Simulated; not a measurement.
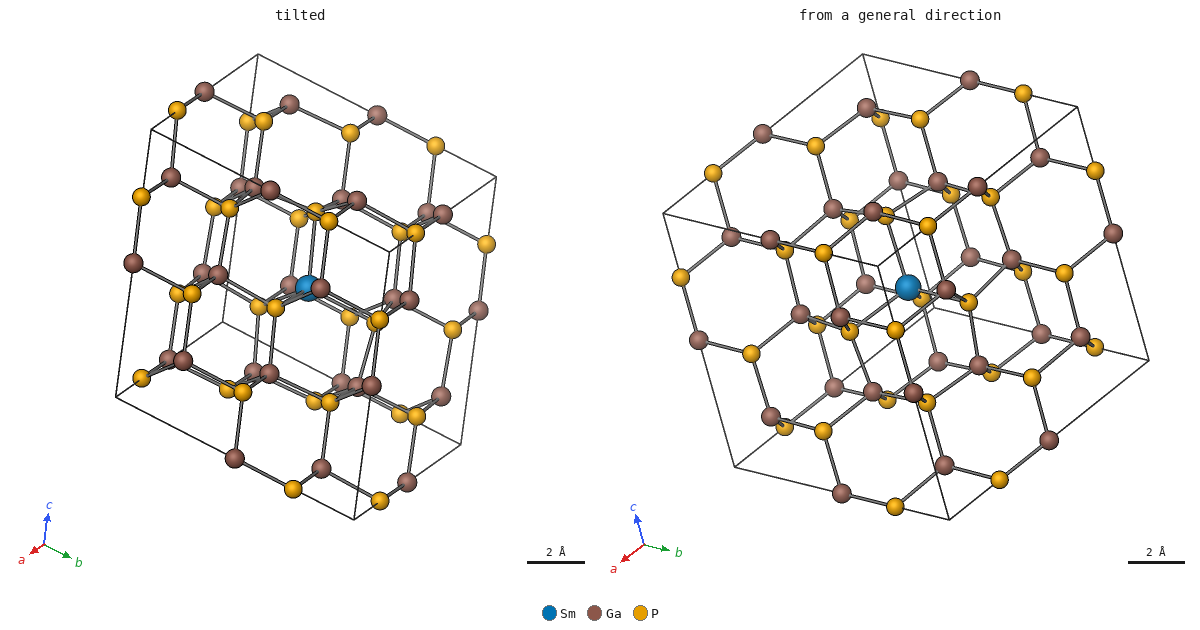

A ball-and-stick rendering, viewed slightly off an axis and from a general direction. One supercell is outlined, and atoms on its boundary appear in each equivalent place. The host is GaP, in a cell of 32 sites, and the cell is neutral.

Q: Where does the cell differ from the host, and how?

A: Samarium on a gallium site (a substitutional impurity). It is bonded to four P in a tetrahedral arrangement at about 2.7 Å.

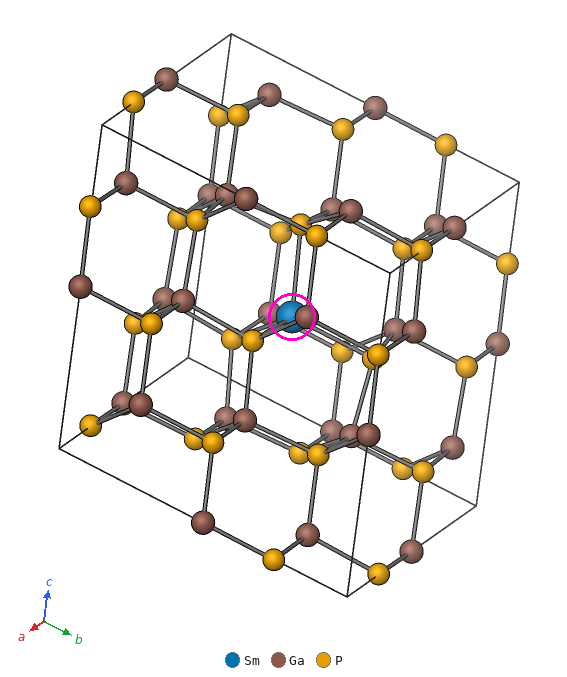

The same cell with a ring at the defect's site.

The atoms were relaxed in the host's cell with the program, DFT PBE, scalar-relativistic, plane waves, PAW.

The PBE relaxation behind this (32 atoms in its input) needed 2.2 min of wall time on 8 threads of Arm Neoverse V1, with a peak memory of 2.6 GiB. The machine was shared, and the program was a development build.
